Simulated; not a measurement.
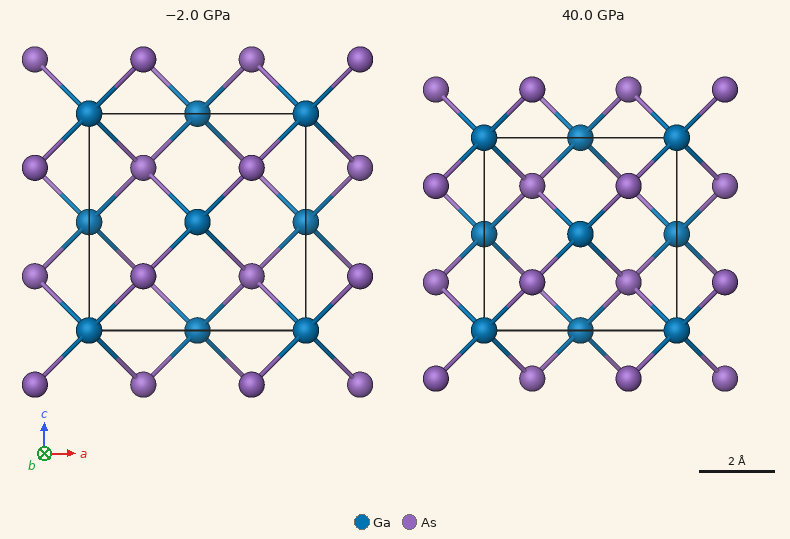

Crystalline GaAs (set up in F-43m), relaxed (cell and atoms) at several target pressures. The picture shows the first and the last member. A ball-and-stick model of the conventional cell (4 times the calculation's cell), seen along the b axis. Lengths and directions refer to the drawn axes.

Computed with an electronic-structure code: DFT PBE, scalar-relativistic, plane waves, PAW. (plane-wave cutoff 420 eV; k-point mesh 10 × 10 × 10 at −2.0 to 10.0, 12 × 12 × 12 at 20.0 and 40.0 GPa; occupations gaussian; smearing width 0.01 eV; no spin polarisation; cell and atoms relaxed; force threshold 0.008 eV/Å)

```csv
pressure (GPa),volume (Å³/atom),a (Å)
−2.0,24.589,5.816
0.0,23.713,5.746
2.0,22.990,5.687
5.0,22.103,5.613
10.0,?,?
20.0,19.322,5.367
40.0,17.267,5.169
```

Question: Fill in the missing row.

Answer: Murnaghan's form V = V₀(1 + B′P/B₀)^(−1/B′), with V₀ = 23.713 Å³ from the row at zero pressure, fits the other rows with B₀ = 61.3 GPa and B′ = 4.14 (largest miss 0.032 Å³). At 10.0 GPa it gives 23.713 × (1 + 4.14 × 10.0/61.3)^(−1/4.14) = 20.934 Å³ per atom. The calculation gives 20.955 Å³/atom (a = 5.514 Å). The estimate is 0.021 Å³/atom too low. From the first member to the last: As–Ga 2.518 → 2.238 Å.

The whole series:

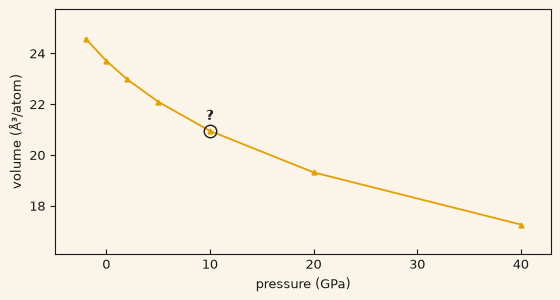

Run times: 7 of the runs behind this (inputs of 2 atoms) took 6.8 to 16 s of wall time each (median 11 s), on 1 to 2 threads of Arm Neoverse V1 or Intel Xeon 6975P-C (Granite Rapids). Of these: PBE cell relaxation, 6.8 s on 2 threads. The hosts were shared with other jobs. The program was a development build.
